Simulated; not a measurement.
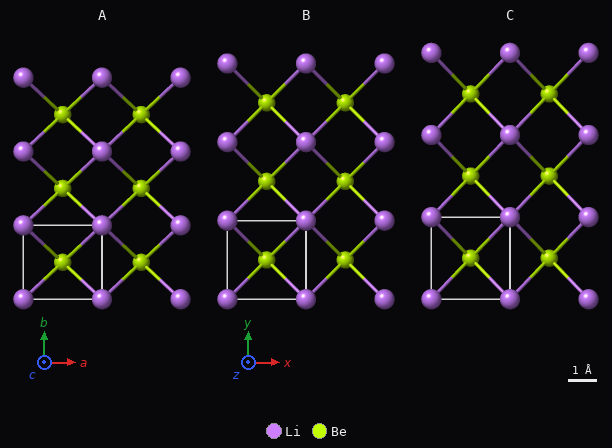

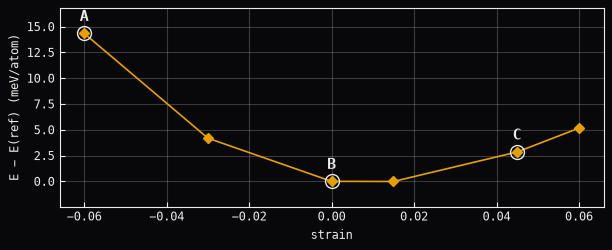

A scan of solid LiBe (Pm-3m): the cell is strained along y alone, with the atoms kept at their fractional coordinates. x, y and z are the Cartesian axes of the input. The lettered frames are marked on the plot. The picture is a ball-and-stick view of the cell of the calculation, repeated 2 × 3 × 2 with one cell outlined, seen along the c axis.

Level of theory: DFT r2SCAN, scalar-relativistic, plane waves, PAW. (plane-wave cutoff 500 eV; k-point mesh 16 × 16 × 16; occupations gaussian; smearing width 0.15 eV; no spin polarisation). Energies (free energies at the smearing named) are counted from the cell as listed in its source, which wasn't relaxed.

> Read off the main features of the energy profile.

The lowest computed point lies at the strain 0.015 (0.0 meV/atom). The end points stand at 14.3 meV/atom (−0.06) and 5.2 meV/atom (0.06). The unrelaxed reference is under a pressure of 0.6 GPa, which tilts the curve. The distortion takes the space group from Pm-3m to P4/mmm. At the strain −0.06 the cell of the drawing goes b 2.811 → 2.642 Å.

Run times: 6 of the runs behind this (r2SCAN single point; inputs of 2 atoms) needed 3.4 to 10 s of wall time each (median 8.5 s), on one thread (processor not recorded). The program was a development build.
